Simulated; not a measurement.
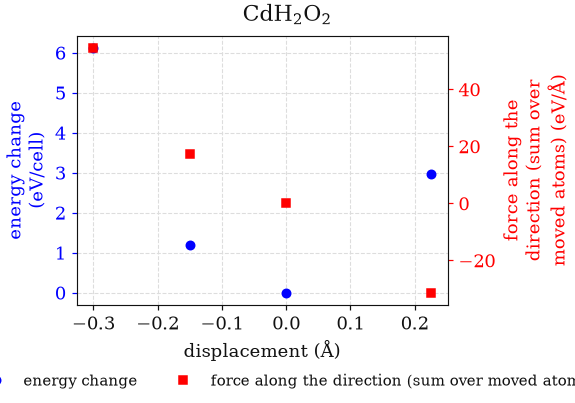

The figure shows the energy change and force along the direction (sum over moved atoms) against displacement for CdH₂O₂, space group P-3m1 (No. 164).

Structure:
```
CELL_PARAMETERS angstrom
3.51553 0.00000 0.00000
-1.75776 3.04453 0.00000
0.00000 0.00000 4.64298
ATOMIC_POSITIONS crystal
Cd 0.00000 0.00000 0.00000
H 0.66667 0.33333 0.55096
H 0.33333 0.66667 0.44904
O 0.66667 0.33333 0.75937
O 0.33333 0.66667 0.24063
```

Computed with an electronic-structure code: all atoms of one element of a crystal moved along a line, all else fixed, by plane-wave density functional theory with PAW datasets, free energies less that of the undisturbed cell; scalar-relativistic. Level: LDA, no spin polarisation.

```csv
setting,value
wave cutoff,420 eV
k mesh,9×9×6
occupations,Gaussian
smearing width,0.05 eV
k shift,"(0, 0, 0) (mesh steps)"
start,as given
moved element,H
direction,"(0, 0, 1) (Cartesian unit vector)"
```

### Does the undistorted structure sit at the bottom of the curve?

Yes: the energy rises on both sides of the starting structure, which is therefore a minimum along this path.

### Read off the course of the force along the direction (sum over moved atoms).

It falls from 54.5 eV/Å at displacement −0.300 Å to −31.3 eV/Å at 0.225 Å, and changes sign near 0.00 Å.

Caveats: atoms far too close at some points of the scan; odd k mesh can miss points on the zone edge; reference crystal is not relaxed.

Timing: 3 of the runs behind this (LDA single point; inputs of 5 atoms) took 2.8 to 5.4 s of wall time each, on one thread (processor not recorded). The program was a development build.
